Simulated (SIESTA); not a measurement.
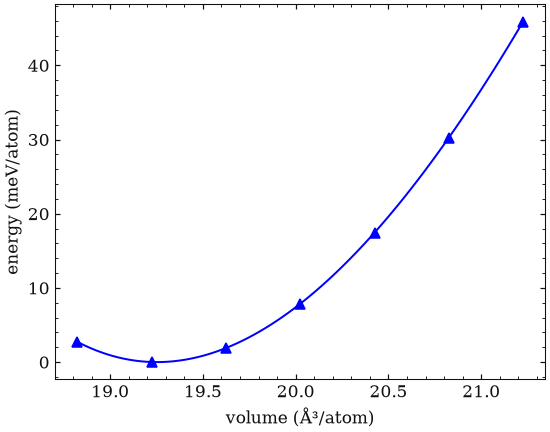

The figure shows the energy against volume for ZnCu₂SnS₄, space group I-4 (No. 82).

Structure:
```
Sn Zn Cu S
1.0
    -2.71710    2.71710    5.42480
     2.71710   -2.71710    5.42480
     2.71710    2.71710   -5.42480
Sn Zn Cu S
1 1 2 4
Cartesian
  0.0000 0.0000 5.4248
  2.7171 0.0000 2.7124
  0.0000 2.7171 2.7124
  0.0000 0.0000 0.0000
  1.3944 1.3922 4.0338
  -1.3922 1.3944 6.8158
  1.3227 1.3249 -1.3910
  4.1093 1.3227 1.3910
```

Calculation (SIESTA 5.4.2): DFT in numerical atomic orbitals with pseudopotentials, no spin polarisation; energies at scaled volumes of the given cell, shape and fractions fixed, counted from the fit's minimum, third-order Birch-Murnaghan fit. Level: LDA.

- k mesh: 5×5×5
- occupations: Fermi–Dirac
- smearing width: 0.05 eV
- potentials: PseudoDojo 0.4 standard, converted to PSML, two zetas on semicore shells
- program settings: basis DZP, mesh cutoff 800 Ry

This calculation gives: equilibrium volume 19.25 Å³/atom and bulk modulus 87.7 GPa.

Now the level changes from LDA to PBEsol. Predict the effect.

The equilibrium volume rises from 19.25 to 19.86 Å³/atom (+3.2 %) and the bulk modulus falls from 87.7 to 80.0 GPa (−8.8 %).

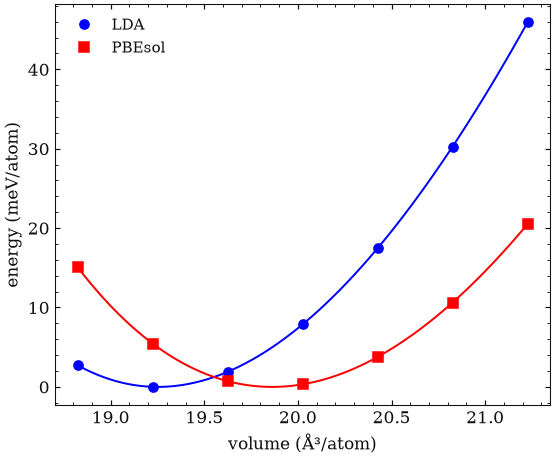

The two results together.

For both, limits of the calculation: mulliken charges of long orbitals; short basis over semicore shells; valence orbitals made in semicore potential; the atomic fractions, and in a volume scan the shape, are frozen while scaling, which makes layered, chain and framework solids too stiff.

V0 and the bulk modulus come from third-order Birch–Murnaghan fits.

Wall-clock times with 8 atoms in the input: LDA single point (7 runs), 2.2 to 2.5 min each; PBEsol single point (7 runs), 2.6 to 3 min each; LDA equation of state, 16 min; PBEsol equation of state, 20 min. They ran on one thread of Arm Neoverse V1 or Arm Neoverse V2. Each time covers all that its run computed. The hosts were shared, so the times are rough.
